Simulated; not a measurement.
## Two runs on LuPd₃

System: LuPd₃ (Pm-3m, 4 atoms in the cell).
Method of run A: DFT PBE, scalar-relativistic, plane waves, PAW, no spin polarisation.

The structure derives from an entry of the Crystallography Open Database. Text and figures count atoms from 1; the logs count them from 0 in places.

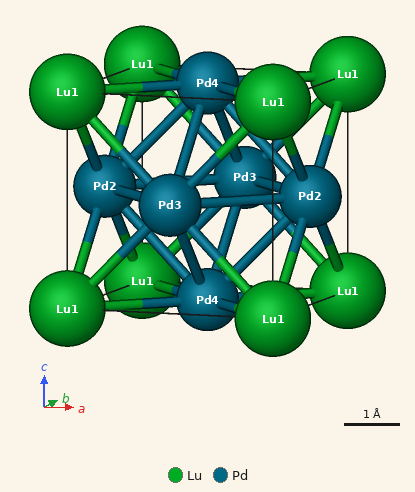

The structure (ball-and-stick view of the cell of the calculation, seen slightly off an axis; atoms are numbered from 1 in the order of the input). Near neighbours in the crystal (not all of them lie inside the picture): Lu has 12 Pd at 2.85 Å; Pd has 4 Lu at 2.85 Å and 8 Pd at 2.85 Å.

Input file, run A:
```yaml
crystal:
  lattice:
    - [4.029, 0.0, 0.0]
    - [0.0, 4.029, 0.0]
    - [0.0, 0.0, 4.029]
  atoms:
    - { symbol: Lu, position: [0.0, 0.0, 0.0] }
    - { symbol: Pd, position: [0.0, 0.5, 0.5] }
    - { symbol: Pd, position: [0.5, 0.0, 0.5] }
    - { symbol: Pd, position: [0.5, 0.5, 0.0] }
basis:
  ecutwfc: 420
kpoints:
  mp_grid: { grid: [10, 10, 10] }
hamiltonian:
  xc: pbe
scf:
  occupations: { method: gaussian, width: 0.1 }
output:
  forces: true
  stress: true
  eigenvalues: true
  populations: true
```

Launched with:
```bash
dft run input.yaml --threads 1 --pin off --max-ram 2560MiB --backend cpu --events-out ev --progress --plain --runs-dir out
```

Hardware: 1 thread of an Arm (aarch64) CPU, shared host.

Output, shortened to warnings, some set-up lines, iterations and results (run A):
```
Basis set: ecut = 420 eV, 1309 PW (Γ), exchange–correlation on 54×54×54 points (8 copies of the dense FFT grid, shifted against one another)
Symmetry: 48 space group operations
k-points: 56 of 1000
Initial density: superposition of atomic densities (neutral atoms: chi_scale 0, normalization atom), corrected by the library's trained network
[...]
SCF iter   1: F=—  HF=-35654.445637 eV  |F-HF|=—  |Δ(HF+E_count)|=         —  Δρ=4.67e-3  dr2=1.19e-2  ethr=1.77e-3  ⟨swp⟩=6.5  Hψ=11354  notcnv=0
SCF iter   2: F=—  HF=-35654.438955 eV  |F-HF|=—  |Δ(HF+E_count)|=   6.68e-3  Δρ=2.18e-3  dr2=2.69e-3  ethr=1.50e-5  ⟨swp⟩=2.9  Hψ=6408  notcnv=0  defer=6
SCF iter   3: F=—  HF=-35654.439092 eV  |F-HF|=—  |Δ(HF+E_count)|=   1.37e-4  Δρ=1.05e-3  dr2=5.48e-4  ethr=3.40e-6  ⟨swp⟩=2.6  Hψ=4780  notcnv=0  defer=6
SCF iter   4: F=—  HF=-35654.438541 eV  |F-HF|=—  |Δ(HF+E_count)|=   5.51e-4  Δρ=4.34e-4  dr2=1.42e-4  ethr=6.93e-7  ⟨swp⟩=3.0  Hψ=5226  notcnv=0  defer=6
SCF iter   5: F=—  HF=-35654.438518 eV  |F-HF|=—  |Δ(HF+E_count)|=   2.29e-5  Δρ=1.22e-4  dr2=1.87e-5  ethr=1.80e-7  ⟨swp⟩=2.2  Hψ=4444  notcnv=0  defer=6
SCF iter   6: F=—  HF=-35654.438559 eV  |F-HF|=—  |Δ(HF+E_count)|=   4.06e-5  Δρ=4.87e-5  dr2=2.77e-6  ethr=2.37e-8  ⟨swp⟩=2.0  Hψ=4362  notcnv=0  defer=6
SCF iter   7: F=—  HF=-35654.438558 eV  |F-HF|=—  |Δ(HF+E_count)|=   4.37e-7  Δρ=1.23e-5  dr2=8.72e-8  ethr=1.27e-10  ⟨swp⟩=10.5  Hψ=18635  notcnv=0
SCF iter   8: F=-35654.438558 eV  HF=-35654.438558 eV  |F-HF|=3.97e-9  |Δ(HF+E_count)|=   1.66e-8  Δρ=2.61e-6  dr2=2.66e-9  ethr=1.10e-10  ⟨swp⟩=5.6  Hψ=11587  notcnv=0
SCF 1 converged in 8 iterations: F = -35654.438558 eV  dr2 = 2.66e-9
SCF converged after 8 iterations
Free energy (F): -35654.438558 eV
Harris-Foulkes:  -35654.438558 eV  (|F-HF|=3.97e-9)
Internal energy: -35654.430583 eV  (E = F + TS)
E sigma→0 (E₀):  -35654.434571 eV
Entropy (-TS):   -0.007975 eV (-1.994 meV/atom)
Fermi energy:    19.535752 eV
--- Per-component energies (eV) ---
  E_band       = -261.045515
  E_kinetic    = 1970.479382
  E_local      = -11210.587348  (includes V_loc(G=0)·N_el)
  E_nonlocal   = 1227.113331
  E_hartree    = 4645.704032
  E_xc         = -728.697522
  E_vxc        = -899.147042  (∫ρ·V_xc dr)
  E_paw        = -18627.007296  (= ΣΔE_a)
  E_vpaw       = -640.314767  (= ΣTr[D̂ρ^β])
  E_aug_tail   = 0.000568  (compensation charges beyond the density's cutoff)
  E_ewald      = -12931.435730
  E_smearing   = -0.007975  (= −TS)
  E_closure    = -0.000000  (closes the sum)
  Σ components = -35654.438558   (vs F -35654.438558, Δ=0.00e0)
--- Forces (eV/Å), atoms counted from 1 ---
  atom   1  Lu     0.00000000     0.00000000     0.00000000
  atom   2  Pd     0.00000000    -0.00000000     0.00000000
  atom   3  Pd     0.00000000    -0.00000000     0.00000000
  atom   4  Pd     0.00000000     0.00000000     0.00000000
  max |Σ_I F_I| component: 1.42e-28 eV/Å
--- Stress (GPa, compression-positive) ---
        6.625795       0.000000       0.000000
        0.000000       6.625795       0.000000
        0.000000       0.000000       6.625795
  P = ⅓ Tr σ = 6.6258 GPa (66.258 kbar)
--- Löwdin populations: 4 sites ---
  site symbol       q [e]
     0     Lu     26.0295
     1     Pd     17.3745
     2     Pd     17.3745
     3     Pd     17.3745
  spilling = 0.010721 (of n_electrons = 79.000000)
```

Run B used a changed input.

The two runs side by side:

| quantity | run A | run B |
| --- | --- | --- |
| outcome | converged | converged |
| free energy per atom (eV) | −8913.6096 | −8913.6189 |
| energy per atom, smearing taken to zero (eV) | −8913.6086 | −8913.6177 |
| gap on the mesh (eV) | 0.00 | 0.00 |
| pressure (GPa) | 6.63 | 6.78 |
| largest force (eV/Å) | 0.000 | 0.000 |
| SCF iterations | 8 | 7 |
| irreducible k-points | 56 | 10 |
| plane waves at Γ | 1309 | 1309 |
| wall time (shared host) | 17 s | 2.7 s |

What was changed in the input?

The change (lines with − go, lines with + come):
```diff
-  mp_grid: { grid: [10, 10, 10] }
+  mp_grid: { grid: [4, 4, 4] }
-  populations: true
```

The free energy of run B is 9.3 meV per atom lower, which measures how much it depends on this numerical setting. The pressure goes from 6.63 to 6.78 GPa. The SCF takes 7 iterations against 8. The irreducible k-points go from 56 to 10.

Output, shortened to warnings, some set-up lines, iterations and results (run B):
```
Basis set: ecut = 420 eV, 1309 PW (Γ), exchange–correlation on 54×54×54 points (8 copies of the dense FFT grid, shifted against one another)
Symmetry: 48 space group operations
k-points: 10 of 64
Initial density: superposition of atomic densities (neutral atoms: chi_scale 0, normalization atom), corrected by the library's trained network
[...]
SCF iter   1: F=—  HF=-35654.485494 eV  |F-HF|=—  |Δ(HF+E_count)|=         —  Δρ=7.12e-3  dr2=2.82e-2  ethr=1.77e-3  ⟨swp⟩=6.5  Hψ=1973  notcnv=0
SCF iter   2: F=—  HF=-35654.476630 eV  |F-HF|=—  |Δ(HF+E_count)|=   8.86e-3  Δρ=3.20e-3  dr2=5.83e-3  ethr=3.57e-5  ⟨swp⟩=2.3  Hψ=1009  notcnv=0
SCF iter   3: F=—  HF=-35654.476736 eV  |F-HF|=—  |Δ(HF+E_count)|=   1.06e-4  Δρ=1.44e-3  dr2=1.17e-3  ethr=7.38e-6  ⟨swp⟩=2.5  Hψ=864  notcnv=0
SCF iter   4: F=—  HF=-35654.475678 eV  |F-HF|=—  |Δ(HF+E_count)|=   1.06e-3  Δρ=6.55e-4  dr2=3.01e-4  ethr=1.49e-6  ⟨swp⟩=2.8  Hψ=908  notcnv=0
SCF iter   5: F=—  HF=-35654.475613 eV  |F-HF|=—  |Δ(HF+E_count)|=   6.45e-5  Δρ=2.12e-4  dr2=3.17e-5  ethr=3.81e-7  ⟨swp⟩=2.5  Hψ=953  notcnv=0
SCF iter   6: F=—  HF=-35654.475667 eV  |F-HF|=—  |Δ(HF+E_count)|=   5.31e-5  Δρ=8.32e-5  dr2=4.15e-6  ethr=4.01e-8  ⟨swp⟩=2.2  Hψ=777  notcnv=0
SCF iter   7: F=-35654.475666 eV  HF=-35654.475666 eV  |F-HF|=2.70e-8  |Δ(HF+E_count)|=   5.14e-7  Δρ=1.23e-5  dr2=9.01e-8  ethr=1.27e-10  ⟨swp⟩=9.1  Hψ=3124  notcnv=0
SCF 1 converged in 7 iterations: F = -35654.475666 eV  dr2 = 9.01e-8
SCF converged after 7 iterations
Free energy (F): -35654.475666 eV
Harris-Foulkes:  -35654.475666 eV  (|F-HF|=2.70e-8)
Internal energy: -35654.465909 eV  (E = F + TS)
E sigma→0 (E₀):  -35654.470788 eV
Entropy (-TS):   -0.009757 eV (-2.439 meV/atom)
Fermi energy:    19.692049 eV
--- Per-component energies (eV) ---
  E_band       = -260.328968
  E_kinetic    = 1970.822877
  E_local      = -11211.762744  (includes V_loc(G=0)·N_el)
  E_nonlocal   = 1227.257010
  E_hartree    = 4646.527817
  E_xc         = -728.707394
  E_vxc        = -899.155597  (∫ρ·V_xc dr)
  E_paw        = -18627.168314  (= ΣΔE_a)
  E_vpaw       = -640.555767  (= ΣTr[D̂ρ^β])
  E_aug_tail   = 0.000569  (compensation charges beyond the density's cutoff)
  E_ewald      = -12931.435730
  E_smearing   = -0.009757  (= −TS)
  E_closure    = 0.000000  (closes the sum)
  Σ components = -35654.475666   (vs F -35654.475666, Δ=0.00e0)
--- Forces (eV/Å), atoms counted from 1 ---
  atom   1  Lu     0.00000000    -0.00000000     0.00000000
  atom   2  Pd     0.00000000     0.00000000     0.00000000
  atom   3  Pd     0.00000000    -0.00000000     0.00000000
  atom   4  Pd     0.00000000    -0.00000000     0.00000000
  max |Σ_I F_I| component: 1.23e-28 eV/Å
--- Stress (GPa, compression-positive) ---
        6.779427       0.000000       0.000000
        0.000000       6.779427       0.000000
       -0.000000       0.000000       6.779427
  P = ⅓ Tr σ = 6.7794 GPa (67.794 kbar)
```

For run A: The cell is under a pressure of 6.6 GPa at this level, so it is not at its volume of zero pressure. For run B: The cell is under a pressure of 6.8 GPa at this level, so it is not at its volume of zero pressure.
